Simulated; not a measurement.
Run report: Gd7Al8Cu, geometry relaxation (part 1 of 4)

The run: geometry relaxation of Gd7Al8Cu (defect cell, 16 atoms in the cell). Method and program: DFT PBEsol, scalar-relativistic, plane waves, PAW, spin-polarised.

The structure derives from a Materials Project entry. It belongs to a series of runs on one base structure; here: Cu_Gd, charge +0, atoms relaxed at the host's cell. Figures and captions count atoms from 1; the log counts them from 0 in places.

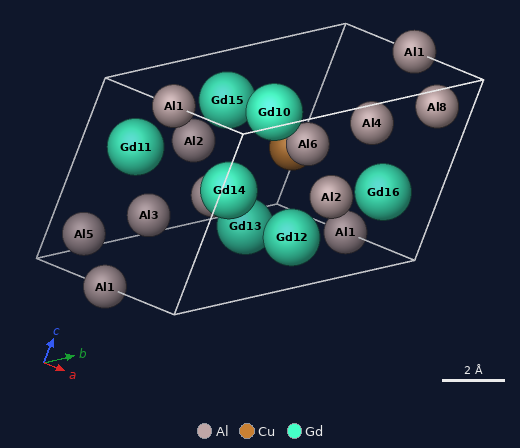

*The input geometry (spheres-only view of the cell of the calculation, seen at an oblique angle; atoms are numbered from 1 in the order of the input). An atom can appear more than once, as a periodic image.*

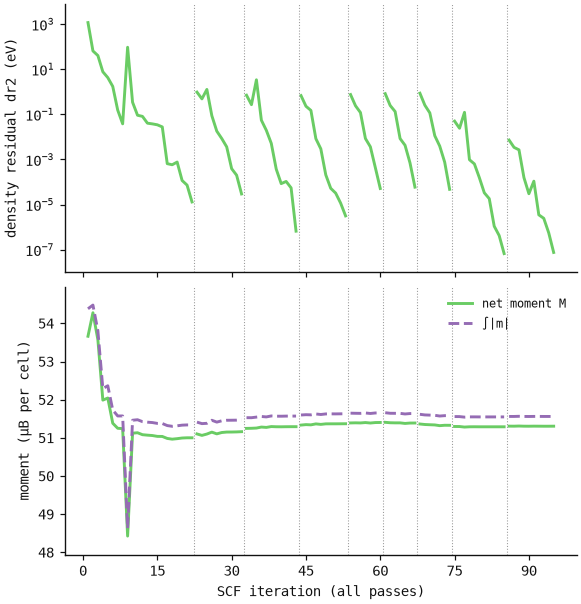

*Convergence of the self-consistent field: density residual dr2 and magnetic moment against the SCF iteration. The dotted lines part the SCF passes of the relaxation: geometry steps, rejected trials and re-solves on a re-selected basis.*

The 9 passes take 7 to 22 iterations each, 95 in all. The net moment goes from 53.7 to 51.3 μB per cell.

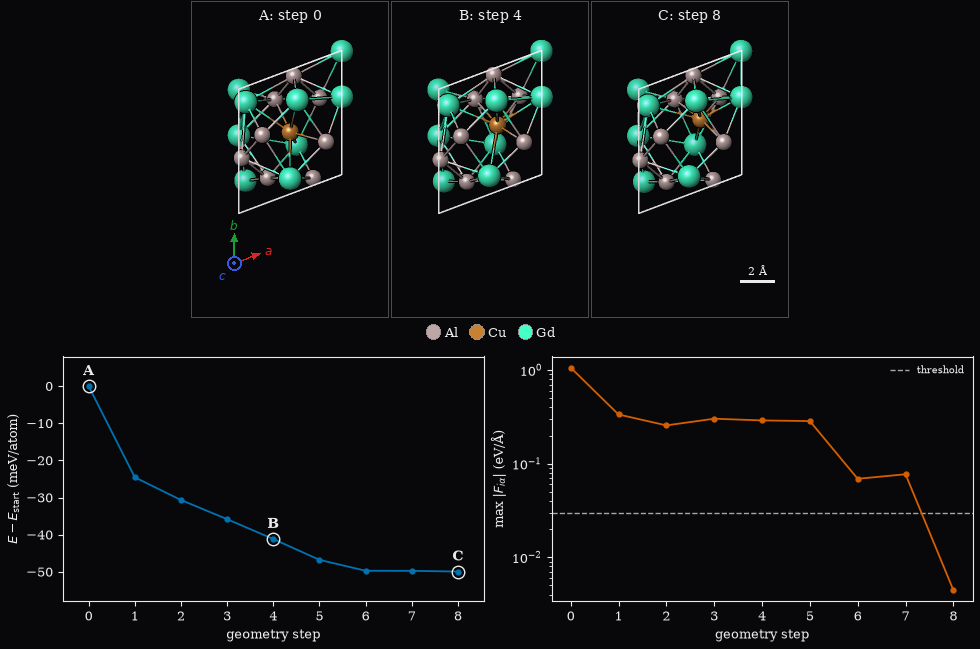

*Frames of the relaxation (ball-and-stick view of the cell of the calculation (origin shifted), along the c axis) above the curves, on which the letters mark them (the first geometry is step 0 here and step 1 in the log).*

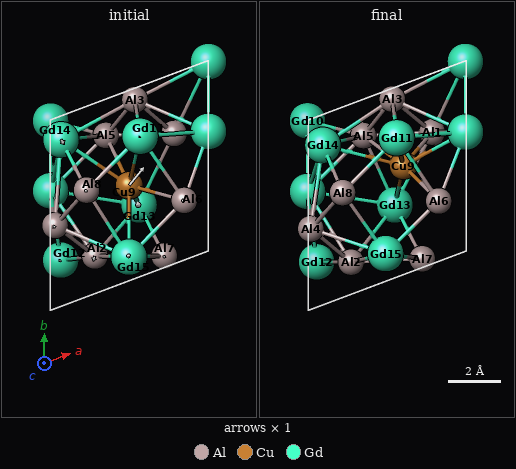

*Before (left) and after (right) the relaxation, at one scale (ball-and-stick view of the cell of the calculation (origin shifted), along the c axis). The white arrows give the displacements, at true length.*

The largest move is that of Cu9, 1.00 Å. Largest moves by element: Cu 1.00 Å, Gd 0.29 Å, Al 0.25 Å. The lattice vectors keep their values. Distances before and after: Cu9–Gd16 3.909 → 2.969 Å, Al3–Cu9 3.362 → 2.636 Å, Al1–Cu9 3.326 → 2.637 Å, Cu9–Gd15 3.367 → 3.918 Å. Among the angles that change: Al5–Cu9–Al6 144.5° → 174.4°, Gd11–Cu9–Gd12 98.8° → 115.8°, Al5–Cu9–Gd12 104.2° → 119.7°. The energy falls by 49.9 meV per atom in 8 geometry steps. The largest force component goes from 1.1 to 0.0045 eV/Å. (Atoms are counted from 1 in the order of the input.)

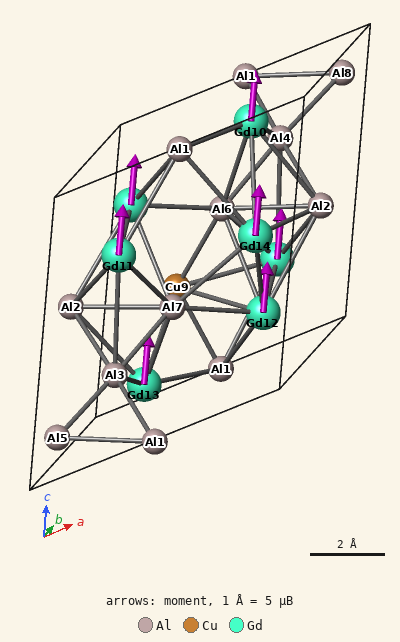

*Magnetic moments of the sites as pink arrows (ball-and-stick view of the cell of the calculation, seen slightly off an axis; atoms are numbered from 1 in the order of the input); small moments hardly show. The run is collinear, so the axis drawn is arbitrary.*

Site moments: Gd10 (7.10 μB); Gd13, Gd14 (7.08 μB); Gd11, Gd12, Gd16 (7.06 μB); Gd15 (7.01 μB). They are counted near the atoms and needn't add up to the moment of the cell.

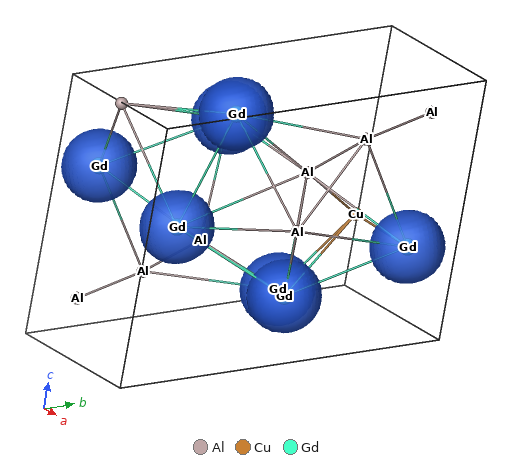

*Isosurface of the spin density (up minus down) at +0.2 e/Å³ (blue), seen slightly off an axis. Sticks mark near contacts. The outline is the calculation cell.*

The cell of the calculation (16 atoms) carries 51.3 μB net. In a PAW calculation such maps are meaningful between the atoms, not at the nuclei.

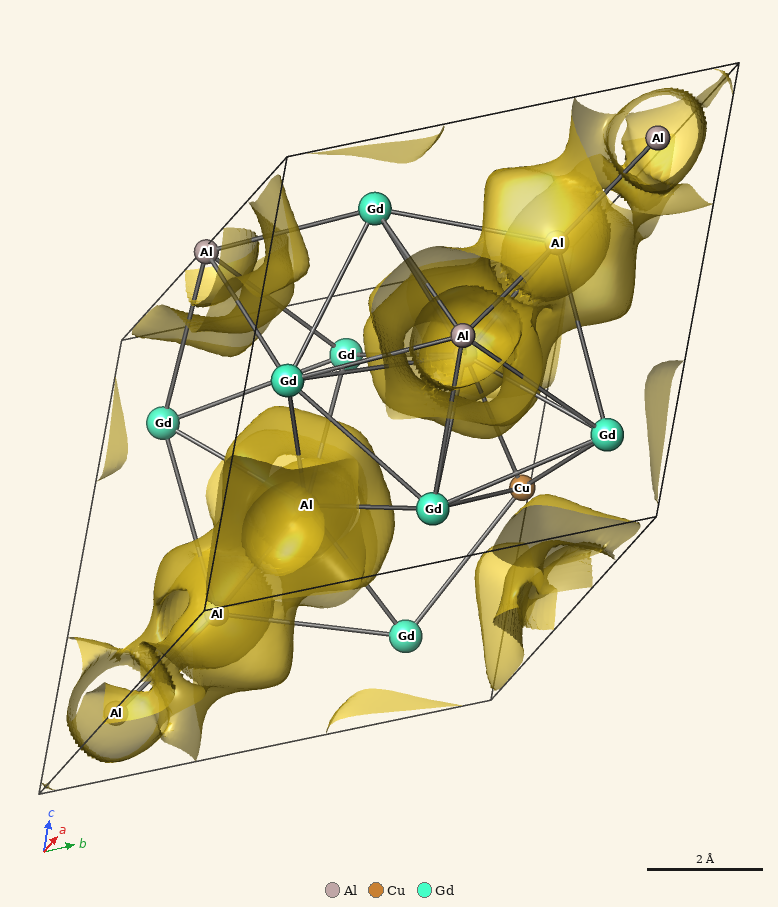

*Isosurface of the electron localisation function at 0.6 (yellow), seen at an oblique angle. Only the valence region is drawn (cores and ρ < 0.01 e/Å³ removed). Sticks mark near contacts. The outline is the calculation cell.*

The ELF exceeds this value in channels that run through the cell in one direction, counted in one cell of 16 atoms. Along the contacts the grid gives the following. Al–Cu (2.64 Å): the ELF peaks at about 0.60 between the atoms. Al–Al (2.68 Å): the ELF peaks at about 0.70 between the atoms.

The input and output of the run follow.

**The input**
```yaml
crystal:
  lattice:
    - [0.0, -7.4390899159, 0.0]
    - [-4.4856898233, -3.7195449579, -5.5246609186]
    - [4.4856898233, -3.7195449579, -5.5246609186]
  atoms:
    - { symbol: Al, position: [0.499410436, -0.0009382603, 0.999588499] }
    - { symbol: Al, position: [-0.0021467173, 0.5123588376, 0.497536483] }
    - { symbol: Al, position: [0.251888673, 0.2535838791, 0.2410952358] }
    - { symbol: Al, position: [0.7466606957, 0.7509053938, 0.7562692498] }
    - { symbol: Al, position: [0.0684796002, 0.1236141935, 0.120269604] }
    - { symbol: Al, position: [0.564634196, 0.6273847711, 0.6200700717] }
    - { symbol: Al, position: [0.4380695102, 0.3753055458, 0.3726008356] }
    - { symbol: Al, position: [0.9458502716, 0.874212582, 0.8729575865] }
    - { symbol: Cu, position: [0.2157556845, 0.8142957242, 0.4356731149] }
    - { symbol: Gd, position: [0.7181348138, 0.3081061486, 0.9418938514], spin: 7.75 }
    - { symbol: Gd, position: [0.2852781715, 0.0512585627, 0.6910925633], spin: 7.75 }
    - { symbol: Gd, position: [0.7818651862, 0.5581061486, 0.1918938514], spin: 7.75 }
    - { symbol: Gd, position: [0.2784819345, 0.6930294528, 0.0572750077], spin: 7.75 }
    - { symbol: Gd, position: [0.7845366871, 0.1894694732, 0.5643127109], spin: 7.75 }
    - { symbol: Gd, position: [0.2147331915, 0.4390261864, 0.8109227231], spin: 7.75 }
    - { symbol: Gd, position: [0.7181348138, 0.9418938514, 0.3081061486], spin: 7.75 }
basis:
  ecutwfc: 420
  xc_grid: 2
kpoints:
  mp_grid: { grid: [4, 4, 4], shift: [0.0, 0.0, 0.0] }
hamiltonian:
  xc: pbesol
scf:
  occupations: { method: gaussian, width: 0.05 }
  lower_state_search: "off"
output:
  forces: true
  stress: false
  eigenvalues: true
  populations: true
  write_density: true
  write_potential: true
  elf: true
  volumetric_format: npy
magnetization:
  spin_polarized: true
relax:
  adjacent_minimum: "off"
  f_tol: 0.03
  max_steps: 40
```

Launched with:
```bash
dft run input.yaml --threads 8 --pin off --max-ram 14336MiB --backend cpu --events-out ev --progress --plain --runs-dir out
```

**What the program printed**
```
Gd: projections on atomic orbitals take those of the free atom [Kr 4d10] 4f7 5s2 5p6 5d1 6s2, of charge +0.00 (hamiltonian.pseudopotentials.projection_atoms); the dataset's partial waves leave at most 2.5e-4 of an orbital's norm unspanned inside its sphere
Engine: dft, aarch64-unknown-linux-gnu
Pseudopotentials: kind: paw
Pseudopotential: Al, paw, valence charge 3, recommended cutoff 420 eV (normal), Al.paw
Pseudopotential: Cu, paw, valence charge 19, recommended cutoff 420 eV (normal), Cu.paw
Pseudopotential: Gd, paw, valence charge 18, recommended cutoff 420 eV (normal), Gd.paw
Functional definition: PBEsol
  exchange = pbesol_x
  correlation = pbesol_c
Crystal: 16 atoms, lattice volume = 368.710 Å³
Basis set: ecut = 420 eV, 7241 PW (Γ), exchange–correlation on 100×108×108 points (8 copies of the dense FFT grid, shifted against one another)
Bands: 134, of which v1, the nominal top of the filled ones, is band 85 counted from 1 (84 counted from 0)
Symmetry: 1 space group operations
Space group: P1 (ITA 1), of the structure as read, at distance tolerance 7.2e-5 Å
Magnetic group: BNS 1.1 (UNI 1), of the structure as read, at distance tolerance 7.2e-5 Å
k-points: 36 of 64 (time reversal used)
Non-local potential: Al, projectors of the file, l = 0: 2, l = 1: 2, l = 2: 1
Non-local potential: Cu, projectors of the file, l = 0: 3, l = 1: 2, l = 2: 3, l = 3: 1
Non-local potential: Gd, projectors of the file, l = 0: 3, l = 1: 2, l = 2: 2, l = 3: 3
PAW form: soft (Blöchl's): semilocal exchange-correlation on the pseudo side does not see the compensation charge
PAW frozen core: Al, regenerated for the run's functional, and the local potential with it (the file was generated under x = pbe(κ = 0.804, μ = 0.2195149727645171), c = pbe(β = 0.06672455060314922))
PAW frozen core: Cu, regenerated for the run's functional, and the local potential with it (the file was generated under x = pbe(κ = 0.804, μ = 0.2195149727645171), c = pbe(β = 0.06672455060314922))
PAW frozen core: Gd, regenerated for the run's functional, and the local potential with it (the file was generated under x = pbe(κ = 0.804, μ = 0.2195149727645171), c = pbe(β = 0.06672455060314922))
PAW one-centre angular grid: Al, 110 points (default); XC on 64 Gauss nodes
PAW one-centre angular grid: Cu, 590 points (default); XC on 64 Gauss nodes
PAW one-centre angular grid: Gd, 590 points (default); XC on 64 Gauss nodes
Initial density: superposition of atomic densities (chi_scale 0.1, normalization cell, long waves kept (reshape's long-wave potential 0.02 eV rms))
Starting moments: Σ|m| = 54.25 μB on 7 of 16 sites
Initial wavefunctions: pseudopotential atomic-orbital guess
Functional: x = pbesol(κ = 0.804, μ = 0.12345679012345678), c = pbesol(β = 0.046)
```

Timing: the PBEsol relaxation behind this (16 atoms in its input) took 15 min (wall time) on 8 threads of Arm Neoverse V2, with a peak memory of 3.7 GiB. The machine was shared with other jobs. The program was a development build.
